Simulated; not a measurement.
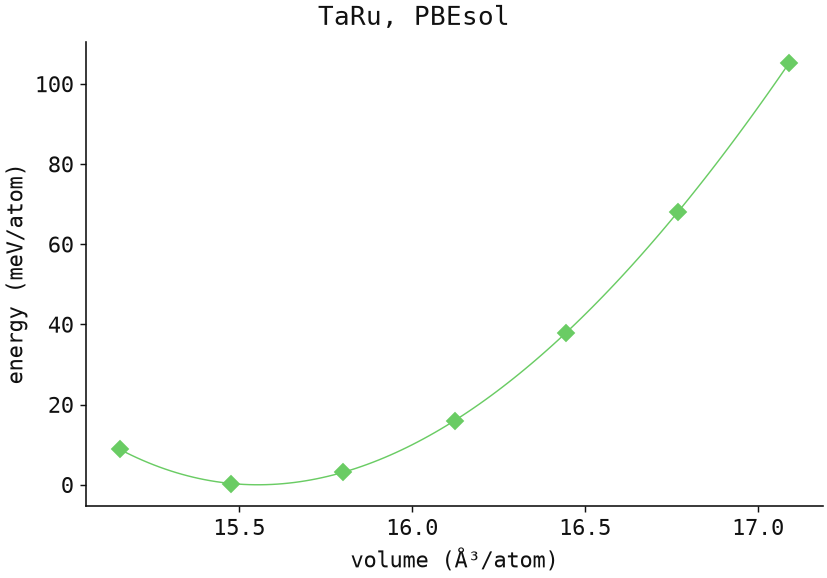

The picture above shows the energy against volume for TaRu, space group Cmmm (No. 65).

Structure:
```
Ta Ru
1.0
     1.65412   -2.34161    0.00000
     1.65412    2.34161    0.00000
     0.00000    0.00000    4.16242
Ta Ru
1 1
Cartesian
  1.6541 0.0000 2.0812
  0.0000 0.0000 0.0000
```

Computed with an electronic-structure code: plane-wave DFT, no spin polarisation; energies at scaled volumes of the given cell, shape and fractions fixed, counted from the fit's minimum, third-order Birch-Murnaghan fit. Level: PBEsol.

```
       setting        value
        k mesh      10×10×7
   occupations  Fermi–Dirac
smearing width      0.05 eV
    potentials   built-in PAW
   wave cutoff       420 eV
density cutoff      1680 eV
```

From this curve and the settings, what does the calculation give for the pressure at the same points?

The pressure falls from 7.24 GPa at volume 15.15 Å³/atom to −20.18 GPa at 17.09 Å³/atom, and changes sign near 15.56 Å³/atom.

| volume (Å³/atom) | pressure (GPa) |
| --- | --- |
| 15.15 | 7.24 |
| 15.48 | 1.31 |
| 15.80 | −3.99 |
| 16.12 | −8.74 |
| 16.44 | −12.98 |
| 16.77 | −16.78 |
| 17.09 | −20.18 |

Caveats: the atomic fractions, and in a volume scan the shape, are frozen while scaling, which makes layered, chain and framework solids too stiff.

Time and hardware: a run of the PBEsol equation of state behind this (2 atoms in its input) took 29 s of wall time on one thread of Intel Xeon at 2.3 GHz. The host was shared, so the time is rough. The program was a development build.
